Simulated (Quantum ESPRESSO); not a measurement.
# Relaxation of cell and atoms, with input and output: ThSi$_{2}$ (part 2 of 3)

Continued. System: ThSi$_{2}$ (P6/mmm, 3 atoms in the cell). Method: Kohn-Sham DFT of a periodic cell, vdW-DF3-opt2, unnamed-code NC SR PBE actinides with PseudoDojo, no spin polarisation (Quantum ESPRESSO 7.5); cutoff 952.4 eV, 8×8×6 k-mesh, fermi-dirac of 0.05 eV. The structure derives from an entry of the Crystallography Open Database.

Geometry of the input (Å; fractional positions):
```
3.9850  0.0000  0.0000
-1.9925  3.4511  0.0000
0.0000  0.0000  4.2200
Th 0.0000  0.0000  0.0000
Si 0.6667  0.3333  0.5000
Si 0.3333  0.6667  0.5000
```

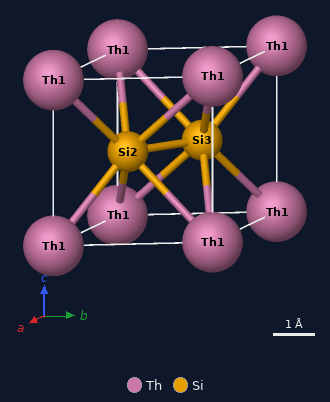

Fig. 1: The structure as given in the input (ball-and-stick view of the cell of the calculation, seen slightly off an axis; atoms are numbered from 1 in the order of the input).

## What the program printed, continued
```
   -67.6130 -67.6064 -67.6064 -67.5949 -67.5949 -23.4824  -2.2222  -1.1756
    -1.1756   5.0050  10.5058  12.6916  12.6916  14.8897  14.8897  15.0795
    16.0200  16.4360  16.4360  17.2092  18.5632  18.5632

          k = 0.0000 0.0000-0.4722 (  3850 PWs)   bands (ev):

   -67.6130 -67.6064 -67.6064 -67.5949 -67.5949 -23.4793  -2.3845  -1.1627
    -1.1627   5.5889   9.7547  12.8596  12.8596  14.5898  14.5898  15.9299
    16.0546  16.0546  16.0874  17.1172  18.2265  18.5557

          k = 0.0000 0.1443 0.0000 (  3885 PWs)   bands (ev):

   -67.6130 -67.6064 -67.6064 -67.5949 -67.5949 -23.4855  -1.6106  -1.3909
    -1.2465   3.8680  11.2180  12.2943  13.2844  13.6965  15.1062  16.0985
    16.2843  17.0685  17.4803  18.6343  18.6624  18.8460

          k = 0.0000 0.1443 0.1574 (  3866 PWs)   bands (ev):

   -67.6130 -67.6064 -67.6064 -67.5949 -67.5949 -23.4824  -1.8193  -1.3630
    -1.2331   4.2688  11.2702  12.1524  12.3193  14.3055  15.2951  15.8146
    16.2804  16.7236  17.3628  18.5118  18.5560  18.8151

          k = 0.0000 0.1443 0.3148 (  3856 PWs)   bands (ev):

   -67.6130 -67.6064 -67.6064 -67.5949 -67.5949 -23.4762  -2.1696  -1.3231
    -1.2061   5.1014  10.7166  11.5531  12.3382  14.5492  15.3846  15.4947
    16.4237  16.6905  16.7480  18.0963  18.4034  18.5318

          k = 0.0000 0.1443-0.4722 (  3852 PWs)   bands (ev):

   -67.6130 -67.6064 -67.6064 -67.5949 -67.5949 -23.4731  -2.3243  -1.3045
    -1.1925   5.5673  10.1429  11.6063  12.3272  14.8229  14.9092  15.3748
    16.3092  17.0833  17.3263  17.4079  18.1144  18.5337

          k = 0.0000 0.2887 0.0000 (  3881 PWs)   bands (ev):

   -67.6130 -67.6064 -67.6064 -67.5949 -67.5949 -23.4700  -1.7688  -1.5456
    -1.3240   4.6175   9.6732  12.2286  12.8249  13.6926  15.3125  16.1934
    16.7378  17.3027  17.3924  18.5497  18.6585  18.8003

          k = 0.0000 0.2887 0.1574 (  3860 PWs)   bands (ev):

   -67.6130 -67.6064 -67.6064 -67.5949 -67.5949 -23.4671  -1.7898  -1.6613
    -1.3090   4.8768   9.6430  12.0772  12.3791  13.7812  15.5920  16.0921
    16.3827  17.6357  17.6935  18.4494  18.5165  18.8799

          k = 0.0000 0.2887 0.3148 (  3863 PWs)   bands (ev):

   -67.6130 -67.6064 -67.6064 -67.5949 -67.5949 -23.4611  -2.0398  -1.6506
    -1.2786   5.3338   9.7277  11.6372  11.7722  13.8501  15.2559  16.3742
    17.1217  17.4322  18.0174  18.2669  18.4523  19.0013

          k = 0.0000 0.2887-0.4722 (  3866 PWs)   bands (ev):

   -67.6129 -67.6064 -67.6064 -67.5949 -67.5949 -23.4581  -2.1724  -1.6238
    -1.2632   5.5266   9.9749  11.0865  11.6218  13.9552  15.1459  16.7321
    16.9466  17.7935  17.9652  18.2157  18.4792  18.9107

          k = 0.0000 0.4330 0.0000 (  3860 PWs)   bands (ev):

   -67.6130 -67.6064 -67.6064 -67.5949 -67.5948 -23.4545  -2.0974  -1.4789
    -1.3996   5.6461   8.2155  12.1292  12.4238  13.0370  15.5292  16.4772
    17.1274  17.4087  18.0068  18.4968  18.6574  18.6665

          k = 0.0000 0.4330 0.1574 (  3873 PWs)   bands (ev):

   -67.6130 -67.6064 -67.6064 -67.5949 -67.5948 -23.4517  -2.0574  -1.6184
    -1.3830   5.6989   8.1903  11.8495  12.5984  13.3279  14.8215  16.8157
    17.0881  17.8136  18.3810  18.3840  18.5626  18.9156

          k = 0.0000 0.4330 0.3148 (  3881 PWs)   bands (ev):

   -67.6129 -67.6064 -67.6064 -67.5949 -67.5948 -23.4460  -1.9799  -1.8701
    -1.3494   5.6169   8.4865  11.3710  12.4202  13.4814  15.0147  17.3084
    17.5209  17.9760  18.3582  18.3639  18.5273  19.2168

          k = 0.0000 0.4330-0.4722 (  3878 PWs)   bands (ev):

   -67.6129 -67.6064 -67.6064 -67.5949 -67.5948 -23.4431  -2.0102  -1.9163
    -1.3324   5.5094   8.8180  11.1603  11.8641  13.8624  15.3900  17.5515
    17.8056  17.9633  18.2117  18.4250  18.5740  19.3554

          k = 0.0000-0.5774 0.0000 (  3860 PWs)   bands (ev):

   -67.6130 -67.6064 -67.6064 -67.5949 -67.5948 -23.4481  -2.2228  -1.4508
    -1.4304   6.7648   6.9621  12.0822  12.2690  12.7590  15.2924  17.0566
    17.2242  17.7327  17.9982  18.4808  18.6022  18.6709

          k = 0.0000-0.5774 0.1574 (  3878 PWs)   bands (ev):

   -67.6129 -67.6064 -67.6064 -67.5949 -67.5948 -23.4453  -2.1769  -1.5817
    -1.4132   6.3986   7.2770  11.7604  12.7967  13.0815  14.3982  17.3435
    17.3758  17.9362  18.3683  18.5685  18.6160  18.7238

          k = 0.0000-0.5774 0.3148 (  3870 PWs)   bands (ev):

   -67.6129 -67.6065 -67.6064 -67.5949 -67.5948 -23.4397  -2.0810  -1.8254
    -1.3782   5.7834   7.9724  11.2306  12.6140  13.7495  14.6264  17.6477
    17.7519  18.2008  18.2967  18.4159  18.6501  19.1712

          k = 0.0000-0.5774-0.4722 (  3860 PWs)   bands (ev):

   -67.6129 -67.6065 -67.6064 -67.5949 -67.5948 -23.4369  -2.0308  -1.9395
    -1.3606   5.5133   8.3929  11.0030  12.0052  14.1941  15.5084  17.7579
    17.9966  18.1334  18.3521  18.4035  18.6767  19.2027

          k = 0.1250 0.2165 0.0000 (  3876 PWs)   bands (ev):

   -67.6130 -67.6064 -67.6064 -67.5949 -67.5949 -23.4746  -1.6467  -1.5648
    -1.3213   4.3857  10.1745  11.9809  12.9696  14.0294  15.4189  15.9991
    16.2101  17.2890  17.5979  18.5644  18.6548  18.7352

          k = 0.1250 0.2165 0.1574 (  3868 PWs)   bands (ev):

   -67.6130 -67.6064 -67.6064 -67.5949 -67.5949 -23.4716  -1.7732  -1.5874
    -1.3059   4.6890  10.2106  11.5562  12.6964  14.4487  14.7382  16.5064
    16.5596  17.2830  17.3856  18.4316  18.5198  18.8450

          k = 0.1250 0.2165 0.3148 (  3861 PWs)   bands (ev):

   -67.6130 -67.6064 -67.6064 -67.5949 -67.5949 -23.4655  -2.0780  -1.5430
    -1.2749   5.2662  10.2693  10.9910  12.1978  14.1929  15.2954  15.8421
    17.0096  17.3607  17.6546  18.3102  18.4481  18.8415

          k = 0.1250 0.2165-0.4722 (  3870 PWs)   bands (ev):

   -67.6130 -67.6064 -67.6064 -67.5949 -67.5949 -23.4625  -2.2180  -1.5182
    -1.2592   5.5430  10.2893  10.8309  11.8847  14.1071  15.3615  15.9366
    16.7427  17.7973  17.9957  18.0450  18.4811  18.6033

          k = 0.1250 0.3608 0.0000 (  3877 PWs)   bands (ev):

   -67.6130 -67.6064 -67.6064 -67.5949 -67.5948 -23.4591  -1.9541  -1.4987
    -1.4396   5.2690   8.9293  11.4098  12.6191  14.0923  15.2371  15.6494
    16.9978  17.6900  18.1308  18.4998  18.6518  18.6844

          k = 0.1250 0.3608 0.1574 (  3877 PWs)   bands (ev):

   -67.6130 -67.6064 -67.6064 -67.5949 -67.5948 -23.4562  -1.9242  -1.6401
    -1.4208   5.3990   8.8815  11.1398  12.8591  13.8901  15.0716  16.1810
    17.2936  17.5140  18.1669  18.3885  18.5431  18.9005

          k = 0.1250 0.3608 0.3148 (  3878 PWs)   bands (ev):

   -67.6129 -67.6064 -67.6064 -67.5949 -67.5948 -23.4504  -1.9526  -1.8083
    -1.3830   5.5426   8.8720  11.0973  12.5462  13.6144  15.5304  16.5015
    17.4872  17.7308  18.2762  18.3530  18.4168  19.2104

          k = 0.1250 0.3608-0.4722 (  3862 PWs)   bands (ev):

   -67.6129 -67.6064 -67.6064 -67.5949 -67.5948 -23.4475  -2.0596  -1.7884
    -1.3638   5.5579   8.9004  11.5101  11.8498  13.6277  15.6639  16.9561
    17.2705  18.0220  18.2102  18.3858  18.4637  19.2143

          k = 0.1250 0.5052 0.0000 (  3876 PWs)   bands (ev):

   -67.6130 -67.6064 -67.6064 -67.5949 -67.5948 -23.4481  -2.1493  -1.5231
    -1.4510   6.3714   7.6501  11.0409  12.4163  13.8192  14.6664  16.6330
    17.5302  17.6833  18.4757  18.4766  18.6517  18.6826

          k = 0.1250 0.5052 0.1574 (  3881 PWs)   bands (ev):

   -67.6129 -67.6064 -67.6064 -67.5949 -67.5948 -23.4453  -2.1062  -1.5827
    -1.5007   6.2490   7.6706  11.0032  12.8655  13.4661  14.9282  16.8105
    17.4430  17.7064  18.3497  18.5384  18.5778  19.0450

          k = 0.1250 0.5052 0.3148 (  3876 PWs)   bands (ev):

   -67.6129 -67.6064 -67.6064 -67.5949 -67.5948 -23.4397  -2.0163  -1.8248
    -1.4590   5.8491   7.9037  11.0703  12.8644  13.6072  15.3199  17.2329
    17.7216  18.0145  18.2218  18.3565  18.6200  19.2435

          k = 0.1250 0.5052-0.4722 (  3876 PWs)   bands (ev):

   -67.6129 -67.6065 -67.6064 -67.5949 -67.5948 -23.4369  -1.9665  -1.9413
    -1.4376   5.6325   8.0287  11.3060  12.3293  13.9383  15.8414  17.4900
    17.8545  18.0023  18.2814  18.3223  18.6442  19.3148

          k = 0.2500 0.4330 0.0000 (  3894 PWs)   bands (ev):

   -67.6130 -67.6064 -67.6064 -67.5949 -67.5948 -23.4481  -2.0449  -1.6466
    -1.4511   6.2177   8.2287  10.2745  12.6177  14.1543  15.1078  15.3555
    17.4567  18.1415  18.4574  18.5180  18.6173  18.8854

          k = 0.2500 0.4330 0.1574 (  3890 PWs)   bands (ev):

   -67.6129 -67.6064 -67.6064 -67.5949 -67.5948 -23.4453  -2.0064  -1.6209
    -1.5800   6.1520   8.0932  10.3635  12.9694  13.6914  15.4865  16.1840
    17.5417  17.7437  18.2297  18.5015  18.5491  19.1122

          k = 0.2500 0.4330 0.3148 (  3883 PWs)   bands (ev):

   -67.6129 -67.6064 -67.6064 -67.5949 -67.5948 -23.4397  -1.9291  -1.8178
    -1.5684   5.9216   7.8212  10.9663  13.1950  13.4109  16.4264  16.6967
    17.2645  17.8956  18.1114  18.3312  18.5906  19.3593

          k = 0.2500 0.4330-0.4722 (  3862 PWs)   bands (ev):

   -67.6129 -67.6064 -67.6064 -67.5949 -67.5948 -23.4369  -1.9430  -1.8752
    -1.5416   5.7781   7.6859  11.5554  12.9384  13.3867  16.5377  17.1325
    17.2313  18.0352  18.2381  18.2653  18.6141  19.4110

          k = 0.2500 0.5774 0.0000 (  3878 PWs)   bands (ev):

   -67.6129 -67.6064 -67.6064 -67.5949 -67.5948 -23.4435  -2.0436  -1.7698
    -1.4312   7.1267   7.4840   9.7996  12.7517  13.6219  15.0807  16.2437
    16.8959  18.2869  18.4604  18.5774  18.6231  19.1247

          k = 0.2500 0.5774 0.1574 (  3884 PWs)   bands (ev):

   -67.6129 -67.6064 -67.6064 -67.5949 -67.5948 -23.4408  -2.0040  -1.7403
    -1.5536   6.8250   7.4024  10.1230  13.0505  13.4120  15.7508  16.6089
    17.1111  17.8717  18.3341  18.4044  18.6324  19.3226

          k = 0.2500 0.5774 0.3148 (  3884 PWs)   bands (ev):

   -67.6129 -67.6064 -67.6064 -67.5949 -67.5948 -23.4353  -1.9218  -1.7856
    -1.6774   6.2984   7.1604  10.9873  13.2766  13.5576  16.5451  17.1236
    17.3882  17.8047  18.0849  18.1190  18.6508  19.3700

          k = 0.2500 0.5774-0.4722 (  3888 PWs)   bands (ev):

   -67.6129 -67.6064 -67.6064 -67.5949 -67.5948 -23.4325  -1.8935  -1.8792
    -1.6467   6.0619   7.0219  11.5767  13.1719  13.7858  16.7947  16.8896
    17.7087  17.9776  18.0095  18.1497  18.6610  19.2148

     the Fermi energy is    15.7924 ev

!    total energy              =    -364.07977336 Ry
     estimated scf accuracy    <          4.1E-10 Ry
     smearing contrib. (-TS)   =      -0.00078752 Ry
     internal energy E=F+TS    =    -364.07898584 Ry

     The total energy is F=E-TS. E is the sum of the following terms:
     one-electron contribution =    -168.83905820 Ry
     hartree contribution      =      84.71397071 Ry
     xc contribution           =     -42.64187048 Ry
     ewald contribution        =    -237.31202787 Ry

     convergence has been achieved in  10 iterations

     Forces acting on atoms (cartesian axes, Ry/au):

     atom    1 type  1   force =     0.00000000    0.00000000   -0.00000000
     atom    2 type  2   force =    -0.00000000    0.00000000   -0.00000000
     atom    3 type  2   force =     0.00000000   -0.00000000    0.00000000

     Total force =     0.000000     Total SCF correction =     0.000000

     Computing stress (Cartesian axis) and pressure

          total   stress  (Ry/bohr**3)                   (kbar)     P=       63.13
   0.00058329  -0.00000000   0.00000000           85.80       -0.00        0.00
  -0.00000000   0.00058329   0.00000000           -0.00       85.80        0.00
   0.00000000   0.00000000   0.00012092            0.00        0.00       17.79

     BFGS Geometry Optimization
     Energy error            =      6.5E-03 Ry
     Gradient error          =      8.6E-27 Ry/Bohr
     Cell gradient error     =      8.6E+01 kbar

     number of scf cycles    =   1
     number of bfgs steps    =   0

     enthalpy           new  =    -364.0797733588 Ry

     new trust radius        =       0.0577168080 bohr
     new conv_thr            =       0.0000000006 Ry

     new unit-cell volume =    404.37264 a.u.^3 (    59.92184 Ang^3 )
     density =      7.98674 g/cm^3

CELL_PARAMETERS (angstrom)
   4.043110213  -0.000000000   0.000000000
  -2.021555106   3.501436155   0.000000000
   0.000000000   0.000000000   4.232757282

ATOMIC_POSITIONS (crystal)
Th               0.0000000000        0.0000000000       -0.0000000000
Si               0.6666666667        0.3333333333        0.5000000000
Si               0.3333333333        0.6666666667        0.5000000000

     NEW-OLD atomic charge density approx. for the potential
     New effective cutoffs (rho, wfc):  275.72   69.49

     Self-consistent Calculation

[... 49 further cycles ...]
     iteration #  3     ecut=    70.00 Ry     beta= 0.50
     Davidson diagonalization with overlap
     ethr =  7.01E-05,  avg # of iterations =  3.5

     total energy              =    -364.08702501 Ry
     estimated scf accuracy    <       0.00138065 Ry

     iteration #  4     ecut=    70.00 Ry     beta= 0.50
     Davidson diagonalization with overlap
     c_bands:  1 eigenvalues not converged
     ethr =  4.60E-06,  avg # of iterations =  5.9

     total energy              =    -364.08716798 Ry
     estimated scf accuracy    <       0.00025205 Ry

     iteration #  5     ecut=    70.00 Ry     beta= 0.50
     Davidson diagonalization with overlap
     ethr =  8.40E-07,  avg # of iterations =  4.2

     total energy              =    -364.08720891 Ry
     estimated scf accuracy    <       0.00000566 Ry

     iteration #  6     ecut=    70.00 Ry     beta= 0.50
     Davidson diagonalization with overlap
     ethr =  1.89E-08,  avg # of iterations =  6.5

     total energy              =    -364.08721351 Ry
     estimated scf accuracy    <       0.00001401 Ry

     iteration #  7     ecut=    70.00 Ry     beta= 0.50
     Davidson diagonalization with overlap
     ethr =  1.89E-08,  avg # of iterations =  3.8

     total energy              =    -364.08721469 Ry
     estimated scf accuracy    <       0.00000089 Ry

     iteration #  8     ecut=    70.00 Ry     beta= 0.50
     Davidson diagonalization with overlap
     ethr =  2.98E-09,  avg # of iterations =  5.0

     total energy              =    -364.08721505 Ry
     estimated scf accuracy    <       0.00000011 Ry

     iteration #  9     ecut=    70.00 Ry     beta= 0.50
     Davidson diagonalization with overlap
     ethr =  3.58E-10,  avg # of iterations =  4.2

     total energy              =    -364.08721508 Ry
     estimated scf accuracy    <          5.3E-10 Ry

     iteration # 10     ecut=    70.00 Ry     beta= 0.50
     Davidson diagonalization with overlap
     ethr =  1.78E-12,  avg # of iterations =  6.6

     total energy              =    -364.08721508 Ry
     estimated scf accuracy    <          2.5E-11 Ry

     iteration # 11     ecut=    70.00 Ry     beta= 0.50
     Davidson diagonalization with overlap
     ethr =  1.00E-13,  avg # of iterations =  5.8

     total energy              =    -364.08721508 Ry
     estimated scf accuracy    <          5.0E-11 Ry

     iteration # 12     ecut=    70.00 Ry     beta= 0.50
     Davidson diagonalization with overlap
     ethr =  1.00E-13,  avg # of iterations =  3.1

     End of self-consistent calculation

          k = 0.0000 0.0000 0.0000 (  4083 PWs)   bands (ev):

   -68.6998 -68.6997 -68.6997 -68.6930 -68.6930 -24.5245  -2.5035  -2.3150
    -2.3150   3.1399  11.3951  11.3951  12.8357  12.9026  12.9066  15.2386
    15.2386  16.6479  16.6479  17.6947  17.6947  17.8261

          k = 0.0000 0.0000 0.1605 (  4089 PWs)   bands (ev):
```

Cost: the vdW-DF3-opt2 cell relaxation behind this (3 atoms in its input) took 2.3 min of wall time on 2 MPI ranks of AMD EPYC 9R45 (Zen 5). Launch command: `OMP_NUM_THREADS=1 mpirun -n 2 pw.x -nk 2 -in pw.in > pw.out`. The host was shared with other jobs, which can slow a run.
